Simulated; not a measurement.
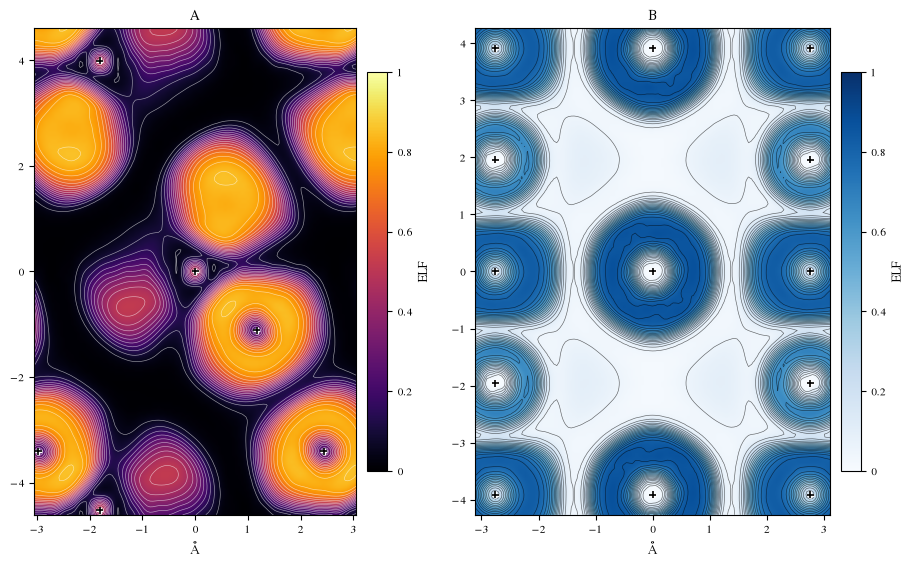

The electron localisation function of 2 systems, each on a plane through atoms (crosses mark nuclei in the plane).

All numbers below come from DFT, r2SCAN, plane waves, PAW.

System 1: SrTiO₃, the (010) plane of the conventional cell. Space group I4/mcm; a structure from a database of computed crystals, not necessarily the ambient phase; started from the database structure prototype, which need not be the ambient phase; computed without spin polarisation.

```
Sr Ti O
1.0
     5.51781    0.00000    0.00000
     0.00000    5.51781    0.00000
     0.00000    0.00000    7.82723
Sr Ti O
4 4 12
Direct
  0.00000 0.50000 0.25000
  0.50000 0.00000 0.75000
  0.50000 0.00000 0.25000
  0.00000 0.50000 0.75000
  0.00000 0.00000 0.00000
  0.50000 0.50000 0.50000
  0.00000 0.00000 0.50000
  0.50000 0.50000 0.00000
  0.26690 0.76690 0.00000
  0.76690 0.26690 0.50000
  0.23310 0.26690 0.00000
  0.73310 0.76690 0.50000
  0.26690 0.23310 0.50000
  0.76690 0.73310 0.00000
  0.73310 0.23310 0.00000
  0.23310 0.73310 0.50000
  0.00000 0.00000 0.75000
  0.50000 0.50000 0.25000
  0.00000 0.00000 0.25000
  0.50000 0.50000 0.75000
```

System 2: SiO₂, the (110) plane of the conventional cell. Space group P3₁21; a structure from a database of computed crystals, not necessarily the ambient phase; started from the database structure prototype, which need not be the ambient phase.

### Which map belongs to which system?

Panel A is system 2, SiO₂: the plane holds Si and O. Si–O (1.62 Å): the ELF peaks at about 0.85 between the atoms; a shared but strongly polarised pair. Panel B is system 1, SrTiO₃: the plane holds Sr, Ti and O. Ti–O (1.96 Å): the ELF peaks at about 0.80 in the valence shell of O, 0.6 Å from its nucleus, and is about 0.20 at the midpoint (no localised pair shows between them).

Of two timed runs behind this (r2SCAN single point; inputs of 9 to 10 atoms), the shorter took 12 s of wall time and the longer 13 s, on 2 threads of AMD EPYC 7R13 (Zen 3). Launch command: `dft run input.yaml --threads 2 --pin off --max-ram 29491MiB --backend cpu --events-out ev --progress --plain --runs-dir out`. The hosts were shared with other jobs. The program was a development build.
